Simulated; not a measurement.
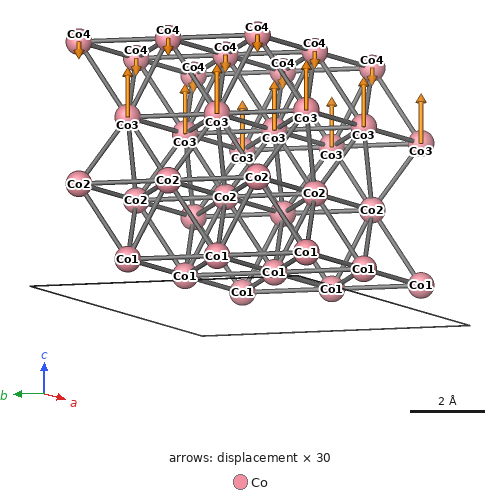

This is a constrained relaxation of a slab of composition Co (cut from the P6_3/mmc phase). The starting structure is drawn; orange arrows show the displacements, 30 times their true length.

A ball-and-stick model of the 3 × 3 repeat of the cell, outlined in the plane, without the vacuum, seen from a free direction.

Case: clean slab, lower half held. The slab is the (0 0 1) face of Co. 2 atoms are held fixed.

Level of theory: DFT PBEsol, scalar-relativistic, plane waves, PAW.

The input:
```yaml
crystal:
  lattice:
    - [2.4564222732, 0.0, 0.0]
    - [-1.2282111366, 2.127324091, 0.0]
    - [0.0, 0.0, 22.9541203316]
  atoms:
    - { symbol: Co, position: [0.6666666667, 0.3333333333, 0.3703038878], spin: 1.8 }
    - { symbol: Co, position: [0.3333333333, 0.6666666667, 0.4567679626], spin: 1.8 }
    - { symbol: Co, position: [0.6666666667, 0.3333333333, 0.5432320374], spin: 1.8 }
    - { symbol: Co, position: [0.3333333333, 0.6666666667, 0.6296961122], spin: 1.8 }
basis:
  ecutwfc: 420
kpoints:
  mp_grid: { grid: [12, 12, 1] }
hamiltonian:
  xc: pbesol
scf:
  occupations: { method: gaussian, width: 0.1 }
output:
  forces: true
  eigenvalues: true
  populations: true
  write_density: true
  write_potential: true
  elf: true
  volumetric_format: npy
magnetization:
  spin_polarized: true
relax:
  adjacent_minimum: "off"
  f_tol: 0.03
  max_steps: 70
  constraints: [{ sites: [0, 1] }]
efield:
  axis: 3
  dipole_correction: true
  ramp_width: 0.04
```

Run as
```bash
dft run input.yaml --threads 2 --pin off --max-ram 5120MiB --backend cpu --events-out ev --progress --plain --runs-dir out
```

Question: What happened in the run?

Answer: The atom that moves furthest is Co3 (0.047 Å along the normal (+c)). The cell doesn't change. Near-neighbour distances that change, for instance: Co3–Co4 2.439 → 2.388 Å, Co2–Co3 2.439 → 2.478 Å. After 3 geometry steps the energy has fallen by 18.4 meV per cell of the calculation. The largest force component left free by the constraints goes from 0.61 to 0.0016 eV/Å.

Run time: a run of the PBEsol relaxation behind this (4 atoms in its input) took 65 s of wall time on 2 threads of Intel Xeon Platinum 8259CL (Skylake/Cascade Lake), with a peak memory of 0.54 GiB. The host was shared with other jobs. The program was a development build.
